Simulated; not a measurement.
## Phonon calculation of SiC2N4 (part 2 of 2)

The same run, continued: SiC2N4 (14 atoms in the cell); DFT PBE, scalar-relativistic, plane waves, PAW, no spin polarisation; cutoff 420 eV, 4×4×4 k-mesh, fixed occupations. The structure derives from an entry of the Crystallography Open Database. It belongs to a series of runs on one base structure; here: phonon dispersion, density of states and thermodynamics.

Geometry of the input (Å; fractional positions):
```
6.6864  0.0000  0.0000
0.0000  6.6864  0.0000
0.0000  0.0000  6.6864
Si 0.0000  0.0000  0.0000
Si 0.5000  0.5000  0.5000
C  0.7500  0.7500  0.7500
C  0.7500  0.2500  0.2500
C  0.2500  0.2500  0.7500
C  0.2500  0.7500  0.2500
N  0.8544  0.8544  0.8544
N  0.6456  0.3544  0.3544
N  0.1456  0.1456  0.8544
N  0.3544  0.6456  0.3544
N  0.8544  0.1456  0.1456
N  0.6456  0.6456  0.6456
N  0.1456  0.8544  0.1456
N  0.3544  0.3544  0.6456
```

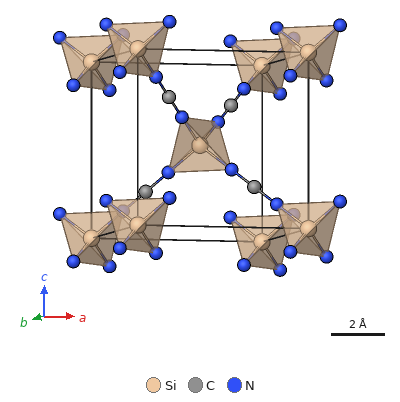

Fig. 1: The structure as given in the input (polyhedral view of the cell of the calculation, seen at an oblique angle; polyhedra are completed across the faces of the cell).

What the program printed, continued:
```
--- Phonons (Γ-DFPT): 3 representative perturbations + reference, on 24 of 64 k-points (Σ response iterations 11) ---
  k mesh reduced under 2 symmetry operations, with k and −k counted as one. Each operation leaves every solved perturbation unchanged. A smaller set is not considered because the run solves the response to a homogeneous field
  ASR residual: 2.461e-4 → 0.000e0 eV/Å²; symmetrization residual: 2.192e-6 eV/Å²
  ASR residual per site (eV/Å²): 2.04e-5 2.04e-5 2.46e-4 2.46e-4 2.46e-4 2.46e-4 4.10e-5 4.10e-5 4.10e-5 4.10e-5 4.10e-5 4.10e-5 4.10e-5 4.10e-5
  Γ frequencies (cm⁻¹): -50.19 -50.19 -50.19 -25.59 -25.59 -25.59 0.00 0.00 0.00 218.40 218.40 220.73 220.73 220.73 236.41 236.41 299.91 299.91 299.91 520.17 520.17 520.17 520.95 520.95 520.95 529.21 529.21 583.30 583.30 583.30 681.38 756.68 756.68 756.68 1600.41 1603.45 1603.45 1603.45 2228.12 2228.12 2228.12 2403.71
  ε∞ (high-frequency dielectric tensor):
        2.590552     0.000000     0.000000
        0.000000     2.590552     0.000000
        0.000000     0.000000     2.590552
  softest optical mode at Γ: -50.19 cm⁻¹; the repairs (sum rule, projections) moved no ω² at Γ by more than (3.05 cm⁻¹)²
  Born effective charges Z* (e; rows j = field, columns β = displacement):
    site 0:
         5.30370    0.00000   -0.00000
         0.00000    5.30370   -0.00000
        -0.00000    0.00000    5.30370
    site 1:
         5.30370    0.00000   -0.00000
         0.00000    5.30370   -0.00000
        -0.00000    0.00000    5.30370
    site 2:
         2.08563    1.98938    1.98938
         1.98938    2.08563    1.98938
         1.98938    1.98938    2.08563
    site 3:
         2.08563   -1.98938   -1.98938
        -1.98938    2.08563    1.98938
        -1.98938    1.98938    2.08563
    site 4:
         2.08563    1.98938   -1.98938
         1.98938    2.08563   -1.98938
        -1.98938   -1.98938    2.08563
    site 5:
         2.08563   -1.98938    1.98938
        -1.98938    2.08563   -1.98938
         1.98938   -1.98938    2.08563
    site 6:
        -2.36874   -1.58622   -1.58622
        -1.58622   -2.36874   -1.58622
        -1.58622   -1.58622   -2.36874
    site 7:
        -2.36874    1.58622    1.58622
         1.58622   -2.36874   -1.58622
         1.58622   -1.58622   -2.36874
    site 8:
        -2.36874   -1.58622    1.58622
        -1.58622   -2.36874    1.58622
         1.58622    1.58622   -2.36874
    site 9:
        -2.36874    1.58622   -1.58622
         1.58622   -2.36874    1.58622
        -1.58622    1.58622   -2.36874
    site 10:
        -2.36874    1.58622    1.58622
         1.58622   -2.36874   -1.58622
         1.58622   -1.58622   -2.36874
    site 11:
        -2.36874   -1.58622   -1.58622
        -1.58622   -2.36874   -1.58622
        -1.58622   -1.58622   -2.36874
    site 12:
        -2.36874    1.58622   -1.58622
         1.58622   -2.36874    1.58622
        -1.58622    1.58622   -2.36874
    site 13:
        -2.36874   -1.58622    1.58622
        -1.58622   -2.36874    1.58622
         1.58622    1.58622   -2.36874
  Z* charge neutrality: 8.781e-5 e pre-enforcement
  k-mesh period / interband length: 26.7 Å / 1.21 Å = 22.08 at k = (-0.5000, -0.5000, -0.5000), direct gap 4.337 eV — 14 or more, which is no proof of convergence
  optical modes at Γ without the LO–TO term, one row a degenerate level:
      ω (cm⁻¹)  modes    IR ((D/Å)²/amu)
        -50.19      3             0.0000
        -25.59      3             0.0000
        218.40      2             0.0000
        220.73      3             0.0000
        236.41      2             0.0000
        299.91      3            35.7569
        520.17      3             7.4330
        520.95      3             0.0000
        529.21      2             0.0000
        583.30      3             0.0000
        681.38      1             0.0000
        756.68      3           195.5893
       1600.41      1             0.0000
       1603.45      3             0.0000
       2228.12      3           603.2919
       2403.71      1             0.0000
  optical modes at Γ + LO–TO along q̂ = [1.0000, 0.0000, 0.0000]:
      ω (cm⁻¹)  modes    IR ((D/Å)²/amu)
        -50.19      3             0.0000
        -25.59      3             0.0000
        218.40      2             0.0000
        220.73      3             0.0000
        236.41      2             0.0000
        299.91      2            23.8379
        333.43      1             4.9095
        520.17      2             4.9553
        520.95      3             0.0000
        524.40      1             1.0302
        529.21      2             0.0000
        583.30      3             0.0000
        681.38      1             0.0000
        756.68      2           130.3929
        860.80      1            56.1162
       1600.41      1             0.0000
       1603.45      3             0.0000
       2228.12      2           402.1946
       2354.47      1           218.6344
       2403.71      1             0.0000
  optical modes at Γ + LO–TO along q̂ = [0.0000, 1.0000, 0.0000]:
      ω (cm⁻¹)  modes    IR ((D/Å)²/amu)
        -50.19      3             0.0000
        -25.59      3             0.0000
        218.40      2             0.0000
        220.73      3             0.0000
        236.41      2             0.0000
        299.91      2            23.8379
        333.43      1             4.9095
        520.17      2             4.9553
        520.95      3             0.0000
        524.40      1             1.0302
        529.21      2             0.0000
        583.30      3             0.0000
        681.38      1             0.0000
        756.68      2           130.3929
        860.80      1            56.1162
       1600.41      1             0.0000
       1603.45      3             0.0000
       2228.12      2           402.1946
       2354.47      1           218.6344
       2403.71      1             0.0000
  optical modes at Γ + LO–TO along q̂ = [0.0000, 0.0000, 1.0000]:
      ω (cm⁻¹)  modes    IR ((D/Å)²/amu)
        -50.19      3             0.0000
        -25.59      3             0.0000
        218.40      2             0.0000
        220.73      3             0.0000
        236.41      2             0.0000
        299.91      2            23.8379
        333.43      1             4.9095
        520.17      2             4.9553
        520.95      3             0.0000
        524.40      1             1.0302
        529.21      2             0.0000
        583.30      3             0.0000
        681.38      1             0.0000
        756.68      2           130.3929
        860.80      1            56.1162
       1600.41      1             0.0000
       1603.45      3             0.0000
       2228.12      2           402.1946
       2354.47      1           218.6344
       2403.71      1             0.0000
--- Phonons (arbitrary-q DFPT): 4 irreducible q on the 2×2×2 mesh ---
  q = [0.0000, 0.0000, 0.0000] (star 1, of the zone-centre solve; hermiticity 5.06e-8, symmetrization 1.72e-8): -50.19 -50.19 -50.19 -25.59 -25.59 -25.59 0.00 0.00 0.00 218.40 218.40 220.73 220.73 220.73 236.41 236.41 299.91 299.91 299.91 520.17 520.17 520.17 520.95 520.95 520.95 529.21 529.21 583.30 583.30 583.30 681.38 756.68 756.68 756.68 1600.41 1603.45 1603.45 1603.45 2228.12 2228.12 2228.12 2403.71
  q = [0.0000, 0.0000, -0.5000] (star 3, 6 solved perturbations in 165 linear systems a pass and spin channel, the states on 36 of 64 k-point pairs; hermiticity 3.46e-8, symmetrization 1.30e-14): -43.34 -43.34 -41.26 -41.26 -37.26 -37.26 -12.41 -12.41 179.81 179.81 210.24 210.24 227.52 227.52 227.76 227.76 307.44 307.44 419.88 419.88 518.67 518.67 521.14 521.14 524.96 524.96 527.31 527.31 579.99 579.99 757.33 757.33 803.64 803.64 1601.46 1601.46 1603.16 1603.16 2229.51 2229.51 2379.48 2379.48
  q = [0.0000, -0.5000, -0.5000] (star 3, 6 solved perturbations in 165 linear systems a pass and spin channel, the states on 36 of 64 k-point pairs; hermiticity 2.17e-8, symmetrization 7.80e-15): -44.21 -44.21 -38.34 -38.34 -38.34 -38.34 -14.38 -14.38 178.82 178.82 213.14 213.14 227.26 227.26 228.08 228.08 303.35 303.35 404.61 404.61 519.29 519.29 521.18 521.18 525.10 525.10 528.50 528.50 596.84 596.84 756.97 756.97 785.44 785.44 1598.94 1598.94 1605.95 1605.95 2227.47 2227.47 2372.14 2372.14
  q = [-0.5000, -0.5000, -0.5000] (star 1, 3 solved perturbations in 66 linear systems a pass and spin channel, the states on 24 of 64 k-point pairs; hermiticity 2.99e-8, symmetrization 8.24e-15): -45.26 -45.26 -45.26 -27.55 -27.55 -27.55 1.80 1.80 1.80 216.77 216.77 216.77 217.46 217.46 237.11 237.11 303.75 303.75 303.75 518.89 518.89 518.89 519.67 519.67 530.23 530.23 530.23 587.54 587.54 587.54 681.48 757.05 757.05 757.05 1600.37 1605.31 1605.31 1605.31 2229.93 2229.93 2229.93 2420.64
  sum rule: each row above includes the acoustic sum rule's correction from the zone centre's row sums; it moved no ω² by more than (2.68 cm⁻¹)²
  mesh force constants: q→R imaginary residual 1.24e-17; ASR residual 2.461e-4 → 0.000e0 eV/Å²; symmetrization residual 8.527e-14 eV/Å²
  interpolated dispersion: 51 rows × 42 modes
  density of states and harmonic sums: on the 10×10×10 q-mesh, interpolated from the force constants of a 2×2×2 supercell (with the dipole–dipole term)
  largest difference from the sums on the solved wave vectors: F 3.58e-1 eV, S 5.13e-4 and C_V 1.53e-4 eV/K
  zero-point energy: 1.688394 eV/cell   skipped modes (ω ≤ 0): 355, of them read as no rigid motion or as one in doubt: 352 (6.084e0 modes/cell left out, lowest -50.19 cm⁻¹)   left out of the sums: 1.45e-1 of the cell's modes: C_V's classical limit lies that fraction below 3 k_B per atom; for a crystal, a wire or a layer, F and S can be off by more, and a phonons.interpolated_qmesh denser along its periods is the remedy for the sampling
```

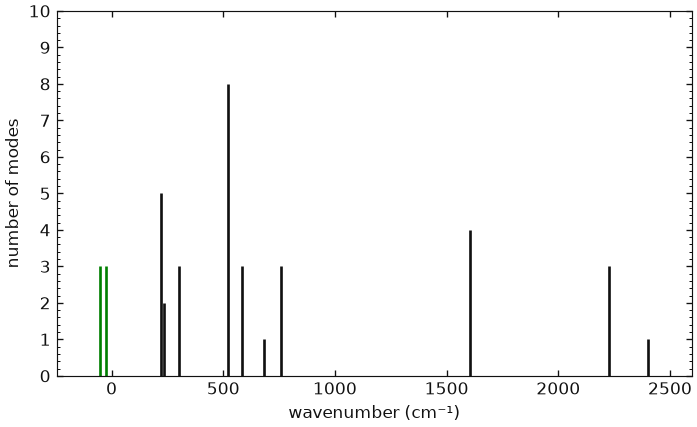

Fig. 2: Optical phonons at the zone centre (no LO–TO term); neighbouring modes closer than 11 cm⁻¹ are counted in one stick, and imaginary ones are drawn at negative wavenumbers. 39 modes from 50i to 2404 cm⁻¹, 6 imaginary beyond 8i (50i, 50i, 50i, 26i cm⁻¹): the structure is unstable at the zone centre.

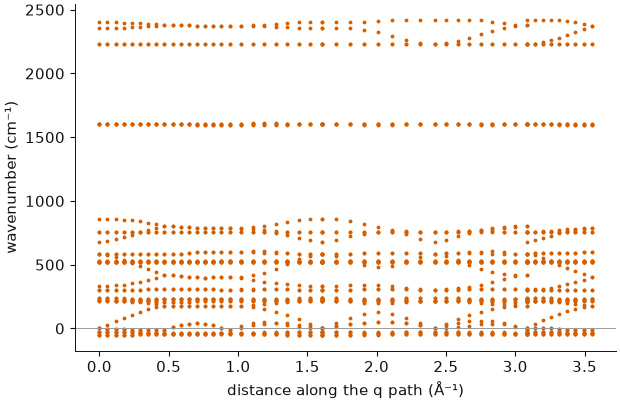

Fig. 3: Phonon frequencies along the path of the input (imaginary ones negative). The highest is 2422 cm⁻¹; the lowest is 50i cm⁻¹, so the structure is dynamically unstable.

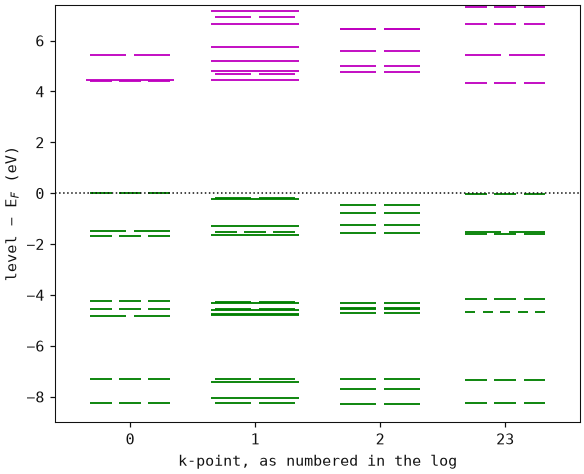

Fig. 4: Kohn–Sham levels near the Fermi level (dotted) at the few k-points that the log prints; levels within 0.02 eV of each other stand side by side. Among these points the highest filled and lowest empty levels are 4.32 eV apart; the gap on the full mesh, 4.25 eV, has an edge at a point that isn't printed.

Time and hardware: the PBE phonon run behind this needed 4.9 min of wall time on 4 threads of Intel Xeon at 2.7 GHz, with a peak memory of 1.8 GiB. Launch command: `dft run input.yaml --threads 4 --pin off --max-ram 12288MiB --backend cpu --events-out ev --progress --plain --runs-dir out`. The host was shared, so the time is rough. The program was a development build.
